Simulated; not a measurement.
System: C, space group Fd-3m (No. 227).

The given structure:
```xyz
2
Lattice="0.0000 1.7857 1.7857 1.7857 0.0000 1.7857 1.7857 1.7857 0.0000" Properties=species:S:1:pos:R:3 pbc="T T T"
C     1.7857    1.7857    1.7857
C     2.6786    2.6786    2.6786
```

How it was computed, with an electronic-structure code: biaxial strain in the xy plane and strain along z of a crystal, fractional coordinates fixed, by plane-wave density functional theory with PAW datasets, free energies less that of the undisturbed cell. Level: PBE, no spin polarisation.

wave cutoff 420 eV; k mesh 12×12×12; occupations Gaussian; smearing width 0.05 eV; k shift (0, 0, 0) (mesh steps); start relaxed.

Describe the result: the map of the energy change over strain zz and strain xx = yy. The grid: strain zz −0.05, −0.025, 0, 0.025, 0.05 ; strain xx = yy −0.05, −0.025, 0, 0.025, 0.05.

At the origin the energy is lower than all eight neighbouring grid points, so a minimum lies at or close to the given structure. The energy change is least, 0 meV/atom, at strain zz of 0 and strain xx = yy of 0, and largest, 199 meV/atom, at strain zz of −0.05 and strain xx = yy of −0.05. Near the origin the softest direction lies along strain zz, turned by about 11° so that strain xx = yy takes the opposite sign; the curvature across the valley is 2.4 times that along it.

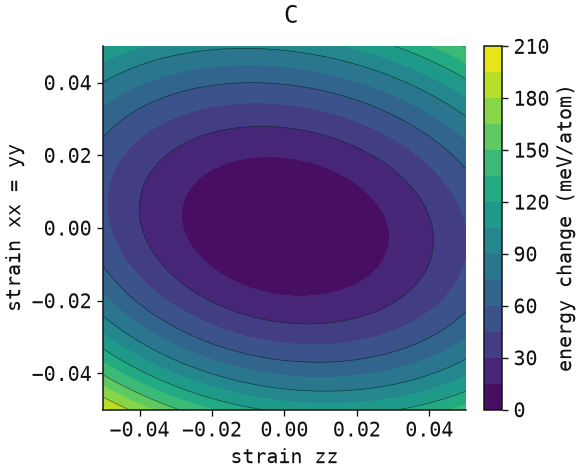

Time and hardware: 25 of the runs behind this (PBE single point; inputs of 2 atoms) took 0.51 to 2.1 s of wall time each (median 1.5 s), on 1 to 2 threads of Arm Neoverse V2 or Intel Xeon at 2.5 GHz (Skylake/Cascade Lake). Launch command of the longest: `dft run input.yaml --threads 2 --pin off --max-ram 5120MiB --backend cpu --events-out ev --progress --plain --runs-dir out`. The hosts were shared with other jobs. The program was a development build.
